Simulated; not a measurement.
Run report: C13O, single-point calculation

The run: single-point calculation of C13O (slab, 14 atoms in the cell). Method and program: DFT PBE, scalar-relativistic, plane waves, PAW, PAW set soft_1, no spin polarisation.

The structure derives from a Materials Project entry. Figures and captions count atoms from 1; the log counts them from 0 in places.

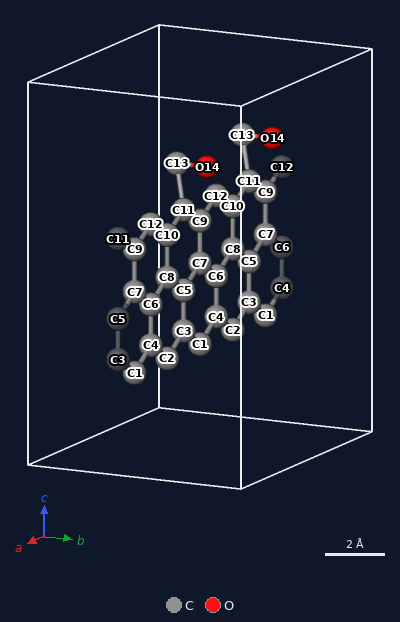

Figure 1. The structure as given in the input (ball-and-stick view of the 2 repeat of the cell, with the vacuum cut short, seen slightly off an axis; neighbours outside the cell are drawn fainter; atoms are numbered from 1 in the order of the input). An atom can appear more than once, as a periodic image.

### The input
```yaml
crystal:
  lattice:
    - [4.9326910638, 0.0, 0.0]
    - [0.0, 8.5222964206, 0.0]
    - [0.0, 0.0, 22.9416054]
  atoms:
    - { symbol: C, position: [0.0, 0.0, 0.1743557144] }
    - { symbol: C, position: [0.5, 0.0, 0.1743557144] }
    - { symbol: C, position: [0.25, 0.0, 0.2053898385] }
    - { symbol: C, position: [0.75, 0.0, 0.2053898385] }
    - { symbol: C, position: [0.25, 0.0, 0.2674580867] }
    - { symbol: C, position: [0.75, 0.0, 0.2674580867] }
    - { symbol: C, position: [0.0, 0.0, 0.2977124358] }
    - { symbol: C, position: [0.5, 0.0, 0.2977124358] }
    - { symbol: C, position: [0.0, 0.0, 0.3626190224] }
    - { symbol: C, position: [0.5, 0.0, 0.3626190224] }
    - { symbol: C, position: [0.25, 0.0, 0.3897549994] }
    - { symbol: C, position: [0.75, 0.0, 0.3897549994] }
    - { symbol: C, position: [0.125, 0.9331166188, 0.4525230566] }
    - { symbol: O, position: [0.125, 1.0668833812, 0.4525230566] }
basis:
  ecutwfc: 420
kpoints:
  mp_grid: { grid: [6, 3, 1] }
hamiltonian:
  xc: pbe
  pseudopotentials: { kind: paw, paw: { folder: soft_1 } }
scf:
  occupations: { method: gaussian, width: 0.1 }
output:
  forces: true
  eigenvalues: true
  write_density: true
  write_potential: true
  elf: true
  volumetric_format: npy
efield:
  axis: 3
  dipole_correction: true
  ramp_width: 0.04
```

Run on 1 thread of AMD EPYC (Zen 5), 32 GiB of memory available, shared host.

Launch command:
```bash
dft run input.yaml --threads 1 --pin off --max-ram 3072MiB --backend cpu --events-out ev --progress --plain --runs-dir out
```

### Log
```
Engine: dft, x86_64-unknown-linux-gnu
Pseudopotentials: kind: paw
Pseudopotential: C, paw, valence charge 4, recommended cutoff 420 eV (normal), [file]
Pseudopotential: O, paw, valence charge 6, recommended cutoff 420 eV (normal), [file]
Functional definition: PBE
  parameter kappa = 0.804
  parameter beta = 0.06672455060314922
  exchange = pbe_x(kappa = kappa, mu = beta*pi^2/3)
  correlation = pbe_c(beta = beta)
Crystal: 14 atoms, lattice volume = 964.416 Å³
Basis set: ecut = 420 eV, 18909 PW (Γ), exchange–correlation on 72×120×320 points (8 copies of the dense FFT grid, shifted against one another)
Bands: 43, of which v1, the nominal top of the filled ones, is band 29 counted from 1 (28 counted from 0)
Symmetry: 1 space group operations
Space group: P1 (ITA 1), of the structure as read, at distance tolerance 9.9e-5 Å
k-points: 10 of 18 (time reversal used)
Non-local potential: C, projectors of the file, l = 0: 2, l = 1: 2, l = 2: 1
Non-local potential: O, projectors of the file, l = 0: 2, l = 1: 2, l = 2: 1
PAW form: soft (Blöchl's): semilocal exchange-correlation on the pseudo side does not see the compensation charge
PAW one-centre angular grid: C, 110 points (default); XC on 64 Gauss nodes
PAW one-centre angular grid: O, 110 points (default); XC on 64 Gauss nodes
Initial density: superposition of atomic densities (neutral atoms: chi_scale 0, normalization atom)
Initial wavefunctions: pseudopotential atomic-orbital guess
Functional: x = pbe(κ = 0.804, μ = 0.2195149727645171), c = pbe(β = 0.06672455060314922)
SCF iter   1: F=—  HF=-3821.201260 eV  |F-HF|=—  |Δ(HF+E_count)|=         —  Δρ=4.72e-2  dr2=2.81e1  ethr=3.10e-3  p=0.000 e·Å  D=1.40e-7 V/Å  ΔV_dip=-0.00 eV  dr2_dipole=3.12e0  V_vac-E_F(+/−)=8.55/8.55 eV  ⟨swp⟩=11.4  Hψ=2697  notcnv=0  defer=46
efield: sawtooth ramp at fractional position 0.7934 (placed from the atoms, in the widest stretch of the axis that holds none; the zero of the levels goes with the place), width 0.0400; the density the first Hamiltonian is built on has a dipole p = 0.000 e·Å; the dipole correction subtracts the counter field D = 1.40e-7 V/Å, which shifts the + side's vacuum level by -0.00 eV against the − side's; the planar-averaged density in the ramp window peaks in size at 3.1e-7 e/Å³
preconditioner: auto → LDOS  [metal: Δε(μ)=0.065 eV  Ē_g=13.468 eV  σ=0.100 eV  W_gap=0.33  n_scr=94 (ndim 8)  ℏωp=8.8 eV  f_vac=0.774  D(μ)=9.47/eV (n_scr^D=32)  β→1.0]
SCF iter   2: F=—  HF=-3813.858750 eV  |F-HF|=—  |Δ(HF+E_count)|=    7.34e0  Δρ=1.61e-2  dr2=2.49e0  ethr=3.10e-3  p=0.331 e·Å  D=6.21e-2 V/Å  ΔV_dip=-1.43 eV  dr2_dipole=7.79e-3  V_vac-E_F(+/−)=5.68/7.10 eV  ⟨swp⟩=3.6  Hψ=1106  notcnv=0  defer=72
SCF iter   3: F=—  HF=-3813.798053 eV  |F-HF|=—  |Δ(HF+E_count)|=   6.07e-2  Δρ=7.59e-3  dr2=9.15e-1  ethr=3.10e-3  p=0.416 e·Å  D=7.80e-2 V/Å  ΔV_dip=-1.79 eV  dr2_dipole=1.62e-1  V_vac-E_F(+/−)=5.07/6.86 eV  ⟨swp⟩=3.3  Hψ=945  notcnv=0  defer=70
SCF iter   4: F=—  HF=-3813.749503 eV  |F-HF|=—  |Δ(HF+E_count)|=   4.86e-2  Δρ=3.75e-3  dr2=2.78e-1  ethr=1.58e-3  p=0.346 e·Å  D=6.49e-2 V/Å  ΔV_dip=-1.49 eV  dr2_dipole=7.98e-3  V_vac-E_F(+/−)=5.14/6.63 eV  ⟨swp⟩=2.9  Hψ=677  notcnv=0  defer=75
SCF iter   5: F=—  HF=-3813.738223 eV  |F-HF|=—  |Δ(HF+E_count)|=   1.13e-2  Δρ=3.01e-3  dr2=1.33e-1  ethr=4.79e-4  p=0.341 e·Å  D=6.40e-2 V/Å  ΔV_dip=-1.47 eV  dr2_dipole=1.01e-2  V_vac-E_F(+/−)=4.95/6.42 eV  ⟨swp⟩=2.1  Hψ=835  notcnv=0  defer=77
SCF iter   6: F=—  HF=-3813.715637 eV  |F-HF|=—  |Δ(HF+E_count)|=   2.26e-2  Δρ=1.29e-3  dr2=2.64e-2  ethr=2.30e-4  p=0.301 e·Å  D=5.65e-2 V/Å  ΔV_dip=-1.30 eV  dr2_dipole=5.81e-4  V_vac-E_F(+/−)=5.01/6.31 eV  ⟨swp⟩=2.3  Hψ=640  notcnv=0  defer=77
SCF iter   7: F=—  HF=-3813.712355 eV  |F-HF|=—  |Δ(HF+E_count)|=   3.28e-3  Δρ=8.05e-4  dr2=1.20e-2  ethr=4.55e-5  p=0.286 e·Å  D=5.37e-2 V/Å  ΔV_dip=-1.23 eV  dr2_dipole=1.47e-3  V_vac-E_F(+/−)=5.00/6.23 eV  ⟨swp⟩=3.0  Hψ=653  notcnv=0  defer=77
SCF iter   8: F=—  HF=-3813.711164 eV  |F-HF|=—  |Δ(HF+E_count)|=   1.19e-3  Δρ=4.02e-4  dr2=2.12e-3  ethr=2.07e-5  p=0.266 e·Å  D=4.98e-2 V/Å  ΔV_dip=-1.14 eV  dr2_dipole=1.03e-7  V_vac-E_F(+/−)=5.02/6.16 eV  ⟨swp⟩=2.8  Hψ=496  notcnv=0  defer=77
SCF iter   9: F=—  HF=-3813.711292 eV  |F-HF|=—  |Δ(HF+E_count)|=   1.28e-4  Δρ=2.03e-4  dr2=9.16e-4  ethr=3.66e-6  p=0.263 e·Å  D=4.94e-2 V/Å  ΔV_dip=-1.13 eV  dr2_dipole=1.15e-4  V_vac-E_F(+/−)=5.02/6.16 eV  ⟨swp⟩=2.4  Hψ=526  notcnv=0  defer=77
SCF iter  10: F=—  HF=-3813.711300 eV  |F-HF|=—  |Δ(HF+E_count)|=   7.08e-6  Δρ=8.16e-5  dr2=1.45e-4  ethr=1.58e-6  p=0.263 e·Å  D=4.94e-2 V/Å  ΔV_dip=-1.13 eV  dr2_dipole=1.65e-5  V_vac-E_F(+/−)=5.03/6.16 eV  ⟨swp⟩=2.7  Hψ=578  notcnv=0  defer=77
SCF iter  11: F=—  HF=-3813.711320 eV  |F-HF|=—  |Δ(HF+E_count)|=   2.07e-5  Δρ=3.40e-5  dr2=1.54e-5  ethr=2.50e-7  p=0.264 e·Å  D=4.96e-2 V/Å  ΔV_dip=-1.14 eV  dr2_dipole=1.05e-9  V_vac-E_F(+/−)=5.03/6.17 eV  ⟨swp⟩=2.5  Hψ=631  notcnv=0  defer=77
SCF iter  12: F=—  HF=-3813.711461 eV  |F-HF|=—  |Δ(HF+E_count)|=   1.41e-4  Δρ=2.21e-5  dr2=1.03e-5  ethr=2.65e-8  p=0.265 e·Å  D=4.97e-2 V/Å  ΔV_dip=-1.14 eV  dr2_dipole=1.05e-6  V_vac-E_F(+/−)=5.03/6.17 eV  ⟨swp⟩=2.1  Hψ=640  notcnv=0  defer=77
SCF iter  13: F=—  HF=-3813.711466 eV  |F-HF|=—  |Δ(HF+E_count)|=   4.48e-6  Δρ=7.15e-6  dr2=5.85e-7  ethr=1.77e-8  p=0.265 e·Å  D=4.98e-2 V/Å  ΔV_dip=-1.14 eV  dr2_dipole=1.79e-8  V_vac-E_F(+/−)=5.03/6.17 eV  ⟨swp⟩=1.0  Hψ=353  notcnv=0  defer=77
SCF iter  14: F=-3813.711467 eV  HF=-3813.711467 eV  |F-HF|=4.02e-7  |Δ(HF+E_count)|=   1.06e-6  Δρ=1.89e-6  dr2=3.87e-8  ethr=1.72e-10  p=0.265 e·Å  D=4.98e-2 V/Å  ΔV_dip=-1.14 eV  dr2_dipole=4.57e-9  V_vac-E_F(+/−)=5.03/6.17 eV  ⟨swp⟩=32.7  Hψ=5128  notcnv=0
SCF 1 converged in 14 iterations: F = -3813.711467 eV  dr2 = 3.87e-8
  greatest PAW one-centre occupation: 0.897 electrons in one spin orbital (limit 2), on the O atom at site 13 (counted from 0), in its partial waves of l = 0
```

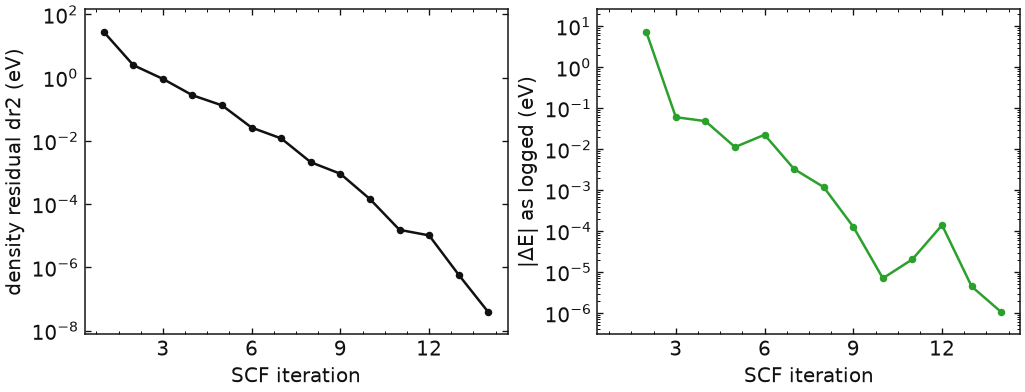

Figure 2. Convergence of the self-consistent field: density residual dr2 and size of the energy change against the SCF iteration. The residual falls at every step.

```
WARN: The output density's exchange-correlation potential varies sharply where the density is thin. Do not read a vacuum level from v_tot or v_xc, or from such a field of the output density. On a cell that repeats whose density bears no net charge and no dipole along the vacuum's axis use v_es (v_loc + v_h of the components); under efield.dipole_correction with no amplitude use v_es + v_field, which holds any external_charges[].barrier, or the levels of the report's work_function block, which leave it out; under a non-zero efield.amplitude the vacuum is tilted and has no level; on a cell that repeats and bears such a dipole with no correction it is tilted too, and efield.dipole_correction with no amplitude gives each side of its ramp a level where efield: is served; in a cell that repeats whose density bears a net charge (total_charge, or a fill off its count) it is curved and has none; of a slab under crystal.periodic whose density bears no net charge use v_es, which has a level on each side, short of where the two are joined; of another it falls or rises all the way out and has none; of a slab beside external_charges read slab_vacuum_level instead, which it has where they leave it neutral. The grid or the basis barely resolves most such structure, and the values can differ between equally converged runs; as a rule a tighter scf.convergence.dr2_threshold does not remove it. Where the density itself ripples (under the LDA too) a higher basis.ecutwfc lessens it. The files hold the spikes' plane waves up to the density's cutoff. Files: v_tot_of_output_density and the like, and their columns of v_z.tsv (output.write_potential); v_xc_of_output_density and the like, and their columns of v_comp_z.tsv (output.write_potential_components). Measured: with its Gaussian average of σ = 0.25 Å subtracted twice, the exchange-correlation potential is over 0.1 eV at 2876 of the grid points where the equally averaged density (valence and model cores) is under 1e-3 e/Å³, and 1.19 eV at the most among them, at an averaged density of 1.4e-5 e/Å³. The input density's (outcome.potential() and, of a run that writes arrays, v_tot and v_xc) is over 0.1 eV, so measured, at 4081 points of its own thin density, 1.02 eV at the most. See output.write_potential in the manual, Limitations
SCF converged after 14 iterations
Free energy (F): -3813.711467 eV
Harris-Foulkes:  -3813.711467 eV  (|F-HF|=4.02e-7)
Internal energy: -3813.674957 eV  (E = F + TS)
E sigma→0 (E₀):  -3813.693212 eV
Entropy (-TS):   -0.036510 eV (-2.608 meV/atom)
Fermi energy:    -3.922627 eV
Dipole field:    D = 0.049772 V/Å  (p = 0.265269 e·Å, saw-weighted, corrected)
Work function:   Φ+ = 5.0306 eV   Φ− = 6.1724 eV
Levels:          The Fermi level and band energies are counted from a zero that moves with the ramp; work functions are not
--- Per-component energies (eV) ---
  E_band       = -738.787770
  E_kinetic    = 1293.982193
  E_local      = -19921.741017  (includes V_loc(G=0)·N_el)
  E_nonlocal   = 365.245295
  E_hartree    = 9247.982168
  E_xc         = -671.808667
  E_vxc        = -829.044962  (∫ρ·V_xc dr)
  E_paw        = -1462.233852  (= ΣΔE_a)
  E_vpaw       = -143.293274  (= ΣTr[D̂ρ^β])
  E_aug_tail   = 0.000967  (compensation charges beyond the density's cutoff)
  E_efield     = 0.006601  (sawtooth field / dipole correction)
  E_vefield    = 0.099907  (∫n·V_field dr)
  E_ewald      = 7334.891355
  E_smearing   = -0.036510  (= −TS)
  E_closure    = 0.000000  (closes the sum)
  Σ components = -3813.711467   (vs F -3813.711467, Δ=0.00e0)
--- Forces (eV/Å), atoms counted from 1 ---
  atom   1  C     -0.27095000     0.07019097     1.86782874
  atom   2  C      0.26243179    -0.04160838     1.80918801
  atom   3  C      0.00709507    -0.02830362    -3.51990769
  atom   4  C     -0.03474616     0.01501883    -2.82649392
  atom   5  C     -0.04597436     0.02312426     1.23907868
  atom   6  C      0.09769611    -0.07689588     1.26583882
  atom   7  C     -0.24625559    -0.15880202     0.83542247
  atom   8  C     -0.20874255     0.17159343     0.82012678
  atom   9  C     -2.02522788     0.36287242    -4.05138974
  atom  10  C      2.32442483     0.41462012    -0.63346118
  atom  11  C     -2.26340710    -1.32707254     0.62062597
  atom  12  C     -0.23165899    -0.67653903     0.30481234
  atom  13  C      0.67145387    -7.10615551    -0.05827026
  atom  14  O      1.96387500     8.35786754     2.32670963
  max |Σ_I F_I| component: 1.09e-4 eV/Å
--- Band table (eV; the first three rows and the last of 10) ---
  k-point 0: bands = ["-30.2655", "-22.7211", "-21.2177", "-18.9608", "-18.6365", "-18.5010", "-17.2283", "-16.9371", "-15.4105", "-15.0713", "-14.6220", "-14.3950", "-13.0689", "-12.1630", "-11.0498", "-10.7828", "-10.5926", "-10.1543", "-9.8458", "-9.1597", "-8.8490", "-8.0902", "-7.2552", "-6.9095", "-6.1402", "-6.0922", "-4.9858", "-4.2624", "-4.2300", "-3.6685", "-3.0415", "-2.3157", "-1.9113", "-1.1369", "-0.9130", "-0.2309", "0.1602", "0.7581", "1.1387", "1.4486", "2.0054", "2.1557", "2.2228"]
  k-point 1: bands = ["-30.2655", "-22.7211", "-21.2177", "-18.9608", "-18.6365", "-18.5010", "-17.2282", "-16.9371", "-15.4105", "-15.0713", "-14.6220", "-14.3950", "-13.0689", "-12.1630", "-11.0498", "-10.7829", "-10.5926", "-10.1544", "-9.8458", "-9.1598", "-8.8491", "-8.0900", "-7.2553", "-6.9094", "-6.1401", "-6.0921", "-4.9861", "-4.2624", "-4.2299", "-3.6680", "-3.0418", "-2.3165", "-1.9118", "-1.1371", "-0.9129", "-0.2358", "0.4610", "0.8533", "1.1828", "1.4248", "1.6742", "1.9230", "2.2243"]
  k-point 2: bands = ["-30.2649", "-22.6034", "-21.1134", "-19.7865", "-18.8409", "-18.4037", "-16.9963", "-16.2576", "-15.8433", "-14.8636", "-14.3967", "-13.7101", "-13.2094", "-12.1420", "-11.2637", "-10.6539", "-10.6084", "-10.2852", "-9.8303", "-9.4250", "-8.9694", "-8.0748", "-7.7431", "-7.2379", "-6.7913", "-6.0523", "-4.6947", "-4.2728", "-4.0970", "-3.6735", "-3.2144", "-2.4549", "-1.5884", "-1.0165", "-0.3023", "0.1544", "0.3237", "0.8903", "1.2488", "1.5973", "2.1508", "2.3246", "2.3941"]
  k-point 9: bands = ["-30.2632", "-21.7886", "-21.5239", "-20.4016", "-19.9716", "-18.0814", "-17.7231", "-15.1689", "-14.4060", "-14.0399", "-13.8569", "-13.2313", "-12.8441", "-12.2116", "-11.7291", "-11.4463", "-10.6036", "-10.3754", "-9.9814", "-9.7319", "-9.3519", "-9.1755", "-8.5905", "-7.7508", "-7.4182", "-5.8930", "-5.6036", "-4.0966", "-3.9822", "-3.9293", "-3.1161", "-1.4909", "-1.1130", "-0.7274", "0.4059", "1.5630", "1.8594", "1.9752", "2.1881", "2.4053", "2.6071", "2.7894", "2.9133"]
```

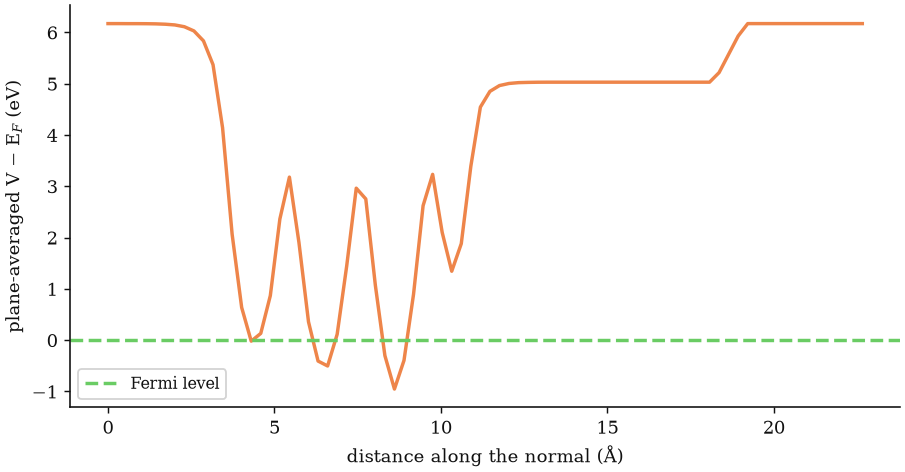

Figure 3. Plane average of the electrostatic potential energy of an electron across the cell, from the Fermi level. The vacuum level lies 5.03 eV above the Fermi level on the upper side and 6.17 eV on the lower.

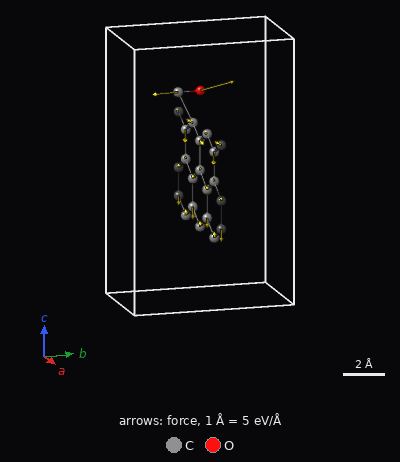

Figure 4. Forces on the atoms as yellow arrows (ball-and-stick view of the cell of the calculation, with the vacuum cut short, seen slightly off an axis; neighbours outside the cell are drawn fainter). The largest act on O14 (8.90 eV/Å); C13 (7.14 eV/Å); C9 (4.54 eV/Å); C3 (3.52 eV/Å), among others. Atoms are counted from 1 in the order of the input and aren't labelled in the picture. The geometry is not a stationary point of this energy.

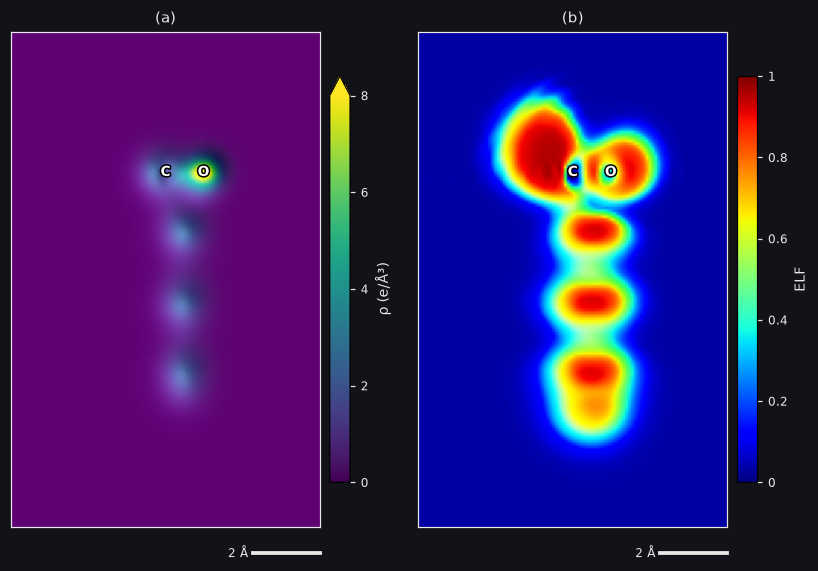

Figure 5. (a) valence charge density (pseudo); (b) electron localisation function on the (100) plane of the calculation cell, a cut from vacuum to vacuum. Atoms in the plane: C and O. C–O (1.14 Å): ρ is about 4.1 e/Å³ halfway; the ELF peaks at about 0.90 between the atoms (inside overlapping PAW spheres, so only a guide) (a multiple bond by its length, whose ELF region spreads away from the axis). The density dies away to nearly zero in the vacuum. In a PAW calculation such maps are meaningful between the atoms, not at the nuclei.

### Summary

- outcome: converged
- electrons treated: 58
- free energy: −3813.7115 eV
- work function, top face: 5.03 eV
- work function, bottom face: 6.17 eV
- Fermi energy: −3.923 eV
- gap on the k-point mesh: none (metallic)
- work function (upper face): 5.03 eV
- largest force (length of the vector): 8.895 eV/Å
- wall time: 21 s
- peak memory: 0.95 GiB

### Notes

The program warns: the exchange-correlation potential is rough where the density is thin.
